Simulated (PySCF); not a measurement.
# Run report: Ti, charges calculation

Ti (1 atom in the cell), computed with Kohn-Sham DFT of a periodic cell in Gaussian orbitals, PBE0(a), pob-tzvp-rev2 (all-electron), no spin polarisation (PySCF 2.14.0).

The structure derives from an entry of the Crystallography Open Database. It belongs to a series of runs on one base structure; here: exact exchange share = 0.05.

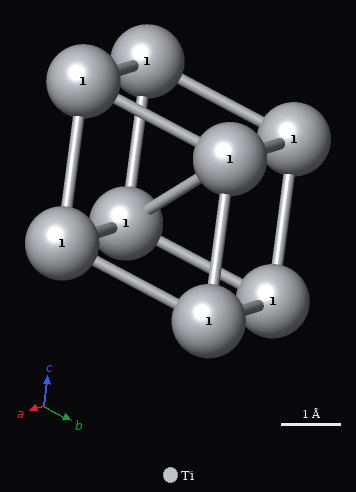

Figure 1. The structure (ball-and-stick view of the cell of the calculation, seen slightly off an axis; atoms are numbered from 1 in the order of the input). An atom can appear more than once, as a periodic image. Near neighbours in the periodic cell (some may lie outside the picture): Ti has 8 Ti at 2.84 Å.

The input:
```python
import json
import numpy as np
from pyscf.pbc import gto, scf, dft, df

cell = gto.Cell()
cell.basis = 'pob-tzvp-rev2'
cell.fromfile('Ti.cif')
cell.exp_to_discard = 0.1
cell.precision = 1e-08
cell.max_memory = 5880  # MB
cell.verbose = 4
cell.build()

res = {}
kpts = cell.make_kpts([3, 3, 3])
mf = dft.KRKS(cell, kpts, xc='0.05*HF + 0.95*GGA_X_PBE, GGA_C_PBE', exxdiv='ewald')
mf = mf.density_fit()
mf.with_df._cderi_to_save = 'cderi.h5'
mf.with_df.build(j_only=False)
mf = mf.smearing(sigma=0.00183747, method='fermi')  # hartree
mf.conv_tol = 1e-07
mf.max_cycle = 60

mf.kernel()
res.update(converged=bool(mf.converged), e_tot=mf.e_tot, nelec=cell.nelectron, nao=cell.nao, mesh=list(map(int, cell.mesh)), a=cell.lattice_vectors().tolist(), coords=cell.atom_coords().tolist(),
           mo_energy=[np.real(x).tolist() for x in mf.mo_energy], mo_occ=[np.real(x).tolist() for x in mf.mo_occ])
res.update(e_free=mf.e_free, e_zero=mf.e_zero)
res.update(kpts=cell.get_scaled_kpts(kpts).tolist())
res['parts'] = {k: float(np.real(v)) for k, v in mf.scf_summary.items() if np.isscalar(v)}
json.dump(res, open('results.json', 'w'))
if not mf.converged:
    raise SystemExit('SCF not converged')

print('levels (eV)')
for i, kp in enumerate(res['kpts'][:40]):
    print('k %7.4f %7.4f %7.4f  ' % tuple(kp), ' '.join('%.3f' % (x * 27.211386) for x in res['mo_energy'][i][:16]))

# Mulliken populations
dm, s = np.asarray(mf.make_rdm1()), np.asarray(mf.get_ovlp())
sites = cell.aoslice_by_atom()[:, 2:]
tot = np.einsum('kij,kji->i', dm, s).real / len(kpts)
res['mulliken'] = [cell.atom_charge(i) - tot[a0:a1].sum() for i, (a0, a1) in enumerate(sites)]
print('Mulliken charges', np.round(res['mulliken'], 5))
res['meta_lowdin'] = mf.mulliken_meta()[1].tolist()
res['done'] = True
json.dump(res, open('results.json', 'w'))
```

File Ti.cif:
```
data_Ti
_cell_length_a 2.84229538
_cell_length_b 2.84229538
_cell_length_c 2.84229538
_cell_angle_alpha 109.47122063
_cell_angle_beta 109.47122063
_cell_angle_gamma 109.47122063
_space_group_name_H-M_alt 'P1'
_space_group_name_Hall 'P 1'
_space_group_IT_number 1
loop_
_space_group_symop_operation_xyz
'x,y,z'
loop_
_atom_site_label
_atom_site_type_symbol
_atom_site_symmetry_multiplicity
_atom_site_Wyckoff_symbol
_atom_site_fract_x
_atom_site_fract_y
_atom_site_fract_z
_atom_site_occupancy
Ti1 Ti 1 a 0.0000000000 0.0000000000 0.0000000000 1
```

Command:
```bash
OMP_NUM_THREADS=4 python -u run.py > log
```

The program's output:
```
Discarded 0 diffused primitive functions, 0 contracted functions

******** <class 'pyscf.pbc.df.df.GDF'> ********
auxbasis = None
exp_to_discard = 0.1
len(kpts) = 27
ETB for Ti: l = 0, exps = 0.263092554 * 2^n , n = 0..17
ETB for Ti: l = 1, exps = 0.441573103058972 * 2^n , n = 0..14
ETB for Ti: l = 2, exps = 0.4178612061545168 * 2^n , n = 0..12
ETB for Ti: l = 3, exps = 0.5437977847472348 * 2^n , n = 0..9
ETB for Ti: l = 4, exps = 0.66367514 * 2^n , n = 0..6
ETB for Ti: l = 5, exps = 0.8636960445434494 * 2^n , n = 0..3
ETB for Ti: l = 6, exps = 1.124 * 2^n , n = 0..0

WARN: Even tempered Gaussians are generated as DF auxbasis for  Ti

Drop 0 primitive fitting functions
make aux basis, num shells = 68, num cGTOs = 318
auxcell.rcut 12.393994875765788

******** <class 'pyscf.pbc.df.rsdf_builder._RSGDFBuilder'> ********
mesh = [7 7 7] (343 PWs)
ke_cutoff = 6.157949147308943
omega = 0.29400357043636355
exclude_d_aux = True
exclude_dd_block = True
j2c_eig_always = False
has_long_range = True

******** <class 'pyscf.pbc.scf.smearing.SmearingKRKS'> ********
method = SmearingKRKS
initial guess = minao
damping factor = 0
level_shift factor = 0
DIIS = <class 'pyscf.scf.diis.CDIIS'>
diis_start_cycle = 1
diis_space = 8
diis_damp = 0
SCF conv_tol = 1e-07
SCF conv_tol_grad = None
SCF max_cycles = 60
direct_scf = True
direct_scf_tol = 1e-13

******** PBC SCF flags ********
N kpts = 27
Exchange divergence treatment (exxdiv) = ewald
    madelung (= occupied orbital energy shift) = 0.19559205802891466
    Total energy shift due to Ewald probe charge = -1/2 * Nelec*madelung = -2.15151263832
Smearing method = fermi
DF object = <pyscf.pbc.df.df.GDF object>
XC functionals = 0.05*HF + 0.95*GGA_X_PBE, GGA_C_PBE
small_rho_cutoff = 0
radial grids:
    Treutler-Ahlrichs [JCP 102, 346 (1995); DOI:10.1063/1.469408] (M4) radial grids

becke partition: Becke, JCP 88, 2547 (1988); DOI:10.1063/1.454033
pruning grids: <function nwchem_prune>
grids dens level: 3
symmetrized grids: False
atomic radii adjust function: <function treutler_atomic_radii_adjust>
Set gradient conv threshold to 0.000316228

******** <class 'pyscf.pbc.df.rsdf_builder._RSNucBuilder'> ********
mesh = [11 11 11] (1331 PWs)
ke_cutoff = 17.105414298080397
omega = 0.5061333685020205
exclude_d_aux = False
exclude_dd_block = True
j2c_eig_always = False
has_long_range = True
tot grids = 20028
cell vol = 119.284039  sum(weights) = 119.286851
nelec by numeric integration = 22.000058299159846
init E= -854.888822651323
    sigma = 0.00183747  Optimized mu = 0.568360794265  entropy = 0.817788358845
nelec by numeric integration = 22.00004038839232
    Total E(T) = -849.187046697187  Free energy = -849.188549358763  E0 = -849.187798027975
cycle= 1 E= -849.187046697187  delta_E=  5.7  |g|= 3.15  |ddm|=  417
    sigma = 0.00183747  Optimized mu = 0.46624363697  entropy = 0.812830750515
nelec by numeric integration = 22.0000303439367
    Total E(T) = -849.149903920221  Free energy = -849.15139747234  E0 = -849.150650696281
cycle= 2 E= -849.149903920221  delta_E= 0.0371  |g|= 3.51  |ddm|= 9.94
    sigma = 0.00183747  Optimized mu = 0.540488418159  entropy = 0.812577483804
nelec by numeric integration = 22.00003771099772
    Total E(T) = -849.234445858819  Free energy = -849.235938945568  E0 = -849.235192402193
cycle= 3 E= -849.234445858819  delta_E= -0.0845  |g|= 0.526  |ddm|= 6.23
    sigma = 0.00183747  Optimized mu = 0.529248467793  entropy = 0.812408217319
nelec by numeric integration = 22.000036766900102
    Total E(T) = -849.236488438544  Free energy = -849.237981214272  E0 = -849.237234826408
cycle= 4 E= -849.236488438544  delta_E= -0.00204  |g|= 0.00189  |ddm|= 0.864
    sigma = 0.00183747  Optimized mu = 0.529132934668  entropy = 0.812407189774
nelec by numeric integration = 22.000036786894462
    Total E(T) = -849.236488513782  Free energy = -849.237981287621  E0 = -849.237234900701
cycle= 5 E= -849.236488513782  delta_E= -7.52e-08  |g|= 0.00187  |ddm|= 0.0169
    sigma = 0.00183747  Optimized mu = 0.529086491498  entropy = 0.812401708878
nelec by numeric integration = 22.000036786637395
    Total E(T) = -849.236488556038  Free energy = -849.237981319806  E0 = -849.237234937922
cycle= 6 E= -849.236488556038  delta_E= -4.23e-08  |g|= 5.19e-05  |ddm|= 0.00548
    sigma = 0.00183747  Optimized mu = 0.529084709298  entropy = 0.812391391109
nelec by numeric integration = 22.000036790724792
    Total E(T) = -849.236488583605  Free energy = -849.237981328415  E0 = -849.23723495601
Extra cycle  E= -849.236488583605  delta_E= -2.76e-08  |g|= 6.98e-05  |ddm|= 0.00665
converged SCF energy = -849.236488583605
levels (eV)
k  0.0000  0.0000  0.0000   -4824.190 -512.927 -424.968 -424.968 -424.968 -42.122 -18.486 -18.486 -18.486 7.336 15.194 15.194 15.194 17.163 17.164 42.340
k  0.0000  0.0000  0.3333   -4824.190 -512.927 -424.968 -424.968 -424.968 -42.013 -19.033 -18.657 -18.491 10.428 13.849 15.133 16.970 17.405 17.642 30.045
k  0.0000  0.0000  0.6667   -4824.190 -512.927 -424.968 -424.968 -424.968 -42.013 -19.033 -18.657 -18.491 10.428 13.849 15.133 16.970 17.405 17.642 30.045
k  0.0000  0.3333 -0.0000   -4824.190 -512.927 -424.968 -424.968 -424.968 -42.013 -19.033 -18.657 -18.491 10.428 13.849 15.133 16.970 17.405 17.642 30.045
k  0.0000  0.3333  0.3333   -4824.190 -512.929 -424.968 -424.968 -424.968 -41.959 -18.980 -18.980 -18.576 12.905 14.384 14.385 17.393 17.393 23.193 26.098
k  0.0000  0.3333  0.6667   -4824.190 -512.927 -424.968 -424.968 -424.968 -42.013 -19.033 -18.657 -18.491 10.428 13.849 15.133 16.970 17.405 17.642 30.045
k  0.0000  0.6667 -0.0000   -4824.190 -512.927 -424.968 -424.968 -424.968 -42.013 -19.033 -18.657 -18.491 10.428 13.849 15.133 16.970 17.405 17.642 30.045
k  0.0000  0.6667  0.3333   -4824.190 -512.927 -424.968 -424.968 -424.968 -42.013 -19.033 -18.657 -18.491 10.428 13.849 15.133 16.970 17.405 17.642 30.045
k  0.0000  0.6667  0.6667   -4824.190 -512.929 -424.968 -424.968 -424.968 -41.959 -18.980 -18.980 -18.576 12.905 14.384 14.385 17.393 17.393 23.193 26.098
k  0.3333  0.0000 -0.0000   -4824.190 -512.927 -424.968 -424.968 -424.968 -42.013 -19.033 -18.657 -18.491 10.428 13.849 15.133 16.970 17.405 17.642 30.045
k  0.3333  0.0000  0.3333   -4824.190 -512.929 -424.968 -424.968 -424.968 -41.959 -18.980 -18.980 -18.576 12.905 14.384 14.385 17.393 17.393 23.193 26.098
k  0.3333  0.0000  0.6667   -4824.190 -512.927 -424.968 -424.968 -424.968 -42.013 -19.033 -18.657 -18.491 10.428 13.849 15.133 16.970 17.404 17.642 30.045
k  0.3333  0.3333 -0.0000   -4824.190 -512.929 -424.968 -424.968 -424.968 -41.959 -18.980 -18.980 -18.576 12.905 14.384 14.385 17.393 17.393 23.193 26.098
k  0.3333  0.3333  0.3333   -4824.190 -512.929 -424.968 -424.968 -424.968 -41.959 -18.980 -18.980 -18.576 12.905 14.384 14.385 17.393 17.393 23.193 26.098
k  0.3333  0.3333  0.6667   -4824.190 -512.927 -424.968 -424.968 -424.968 -41.930 -18.958 -18.850 -18.850 12.278 12.862 16.510 16.510 17.471 18.934 29.899
k  0.3333  0.6667  0.0000   -4824.190 -512.927 -424.968 -424.968 -424.968 -42.013 -19.033 -18.657 -18.491 10.428 13.849 15.133 16.970 17.405 17.642 30.045
k  0.3333  0.6667  0.3333   -4824.190 -512.927 -424.968 -424.968 -424.968 -41.930 -18.958 -18.850 -18.850 12.278 12.862 16.510 16.510 17.471 18.934 29.899
k  0.3333  0.6667  0.6667   -4824.190 -512.927 -424.968 -424.968 -424.968 -41.930 -18.958 -18.850 -18.850 12.278 12.862 16.510 16.510 17.471 18.934 29.899
k  0.6667  0.0000 -0.0000   -4824.190 -512.927 -424.968 -424.968 -424.968 -42.013 -19.033 -18.657 -18.491 10.428 13.849 15.133 16.970 17.405 17.642 30.045
k  0.6667  0.0000  0.3333   -4824.190 -512.927 -424.968 -424.968 -424.968 -42.013 -19.033 -18.657 -18.491 10.428 13.849 15.133 16.970 17.404 17.642 30.045
k  0.6667  0.0000  0.6667   -4824.190 -512.929 -424.968 -424.968 -424.968 -41.959 -18.980 -18.980 -18.576 12.905 14.384 14.385 17.393 17.393 23.193 26.098
k  0.6667  0.3333  0.0000   -4824.190 -512.927 -424.968 -424.968 -424.968 -42.013 -19.033 -18.657 -18.491 10.428 13.849 15.133 16.970 17.405 17.642 30.045
k  0.6667  0.3333  0.3333   -4824.190 -512.927 -424.968 -424.968 -424.968 -41.930 -18.958 -18.850 -18.850 12.278 12.862 16.510 16.510 17.471 18.934 29.899
k  0.6667  0.3333  0.6667   -4824.190 -512.927 -424.968 -424.968 -424.968 -41.930 -18.958 -18.850 -18.850 12.278 12.862 16.510 16.510 17.471 18.934 29.899
k  0.6667  0.6667 -0.0000   -4824.190 -512.929 -424.968 -424.968 -424.968 -41.959 -18.980 -18.980 -18.576 12.905 14.384 14.385 17.393 17.393 23.193 26.098
k  0.6667  0.6667  0.3333   -4824.190 -512.927 -424.968 -424.968 -424.968 -41.930 -18.958 -18.850 -18.850 12.278 12.862 16.510 16.510 17.471 18.934 29.899
k  0.6667  0.6667  0.6667   -4824.190 -512.929 -424.968 -424.968 -424.968 -41.959 -18.980 -18.980 -18.576 12.905 14.384 14.385 17.393 17.393 23.193 26.098
Mulliken charges [-0.]
 ** Mulliken pop on meta-lowdin orthogonal AOs **
 ** Mulliken pop  **
pop of  0 Ti 1s           1.99999
pop of  0 Ti 2s           1.99982
pop of  0 Ti 3s           1.99966
pop of  0 Ti 4s           1.04504
pop of  0 Ti 5s           0.01504
pop of  0 Ti 6s           0.00068
pop of  0 Ti 2px          1.99994
pop of  0 Ti 2py          1.99994
pop of  0 Ti 2pz          1.99994
pop of  0 Ti 3px          1.99938
pop of  0 Ti 3py          1.99938
pop of  0 Ti 3pz          1.99938
pop of  0 Ti 4px          0.01732
pop of  0 Ti 4py          0.01724
pop of  0 Ti 4pz          0.01731
pop of  0 Ti 5px          0.00435
pop of  0 Ti 5py          0.00433
pop of  0 Ti 5pz          0.00434
pop of  0 Ti 3dxy         0.54085
pop of  0 Ti 3dyz         0.57742
pop of  0 Ti 3dz^2        0.58542
pop of  0 Ti 3dxz         0.54101
pop of  0 Ti 3dx2-y2      0.60383
pop of  0 Ti 4dxy         0.00521
pop of  0 Ti 4dyz         0.00442
pop of  0 Ti 4dz^2        0.00420
pop of  0 Ti 4dxz         0.00521
pop of  0 Ti 4dx2-y2      0.00381
pop of  0 Ti 5dxy         0.00046
pop of  0 Ti 5dyz         0.00038
pop of  0 Ti 5dz^2        0.00035
pop of  0 Ti 5dxz         0.00046
pop of  0 Ti 5dx2-y2      0.00031
pop of  0 Ti 4f-3         0.00064
pop of  0 Ti 4f-2         0.00043
pop of  0 Ti 4f-1         0.00036
pop of  0 Ti 4f+0         0.00069
pop of  0 Ti 4f+1         0.00040
pop of  0 Ti 4f+2         0.00068
pop of  0 Ti 4f+3         0.00037
 ** Mulliken atomic charges  **
charge of    0Ti =     -0.00000
```

Key numbers:

```csv
quantity,value
outcome,converged
space group (tolerance 0.01 Å),Im-3m (229)
electrons in bands,22
free energy,−23108.9427 eV
total energy,−23108.9021 eV
Fermi energy,14.397 eV
gap on the k-point mesh,none (metallic)
hardware,"4 threads of Intel Xeon @ 2.50GHz (Skylake/Cascade Lake), 189 GiB of memory available, shared host"
wall time,4.5 min (CPU time 12 min)
peak memory,3 GiB
```

Remarks:

Notes on the run: Even tempered Gaussians are generated as DF auxbasis for  Ti. Points of doubt noted for this run: coarse mesh; mesh coarse for exact exchange. The k-point mesh may be coarse for a cell of this size, so the results may not be converged.
